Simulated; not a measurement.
```
CELL_PARAMETERS angstrom
4.09323 0.00000 0.00000
0.00000 4.12384 0.00000
0.00000 0.00000 2.78117
ATOMIC_POSITIONS crystal
Al 0.00000 0.00000 0.00000
Al 0.50000 0.50000 0.00000
Ni 0.00000 0.50000 0.50000
Ni 0.50000 0.00000 0.50000
```

Space group Cmmm; a cell that goes back to a database of computed crystals (as listed there, or changed since), not necessarily the ambient phase; computed without spin polarisation.

The calculation used an electronic-structure code, DFT PBEsol, scalar-relativistic, plane waves, PAW.

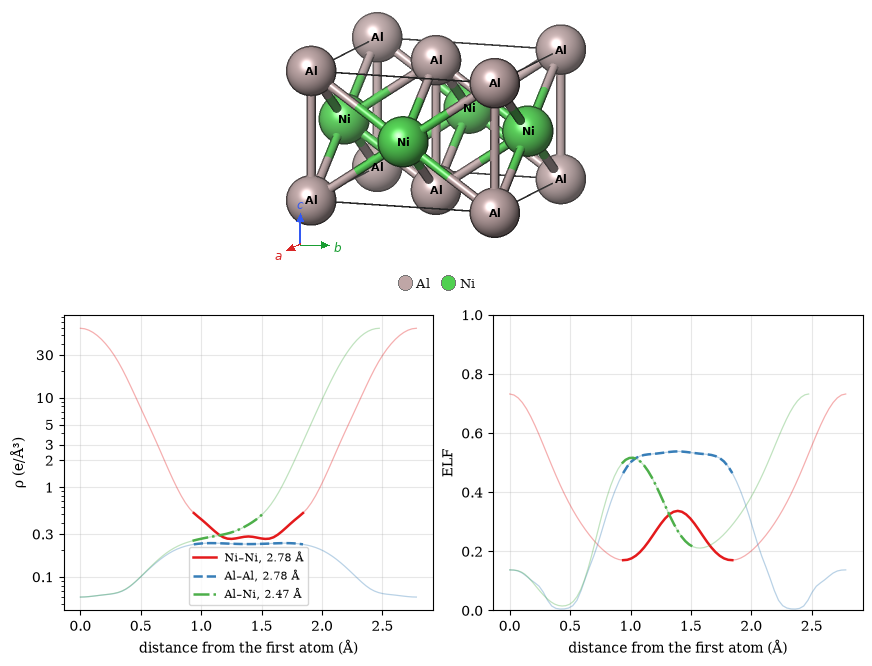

AlNi. Valence electron density and electron localisation function along straight lines between neighbouring atoms. Thin, pale parts lie inside the atomic spheres. The structure is drawn too.

In a PAW calculation such maps are meaningful between the atoms, not at the nuclei.

What can be read from the curves?

Answer. Ni–Ni (2.78 Å): ρ is about 0.28 e/Å³ halfway; the ELF is about 0.35 at the midpoint.
Al–Al (2.78 Å): ρ is about 0.23 e/Å³ halfway; the ELF reaches about 0.55 near the midpoint.
Al–Ni (2.47 Å): ρ at the midpoint is about 0.31 e/Å³; the ELF is about 0.40 at the midpoint.

Run time: the PBEsol single point behind this (2 atoms in its input) took 22 s of wall time on one thread of Intel Xeon Platinum 8375C (Ice Lake), with a peak memory of 0.64 GiB. Command: `dft run input.yaml --threads 1 --pin off --max-ram 2560MiB --backend cpu --events-out ev --progress --plain --runs-dir out`. The host was shared with other jobs. The program was a development build.
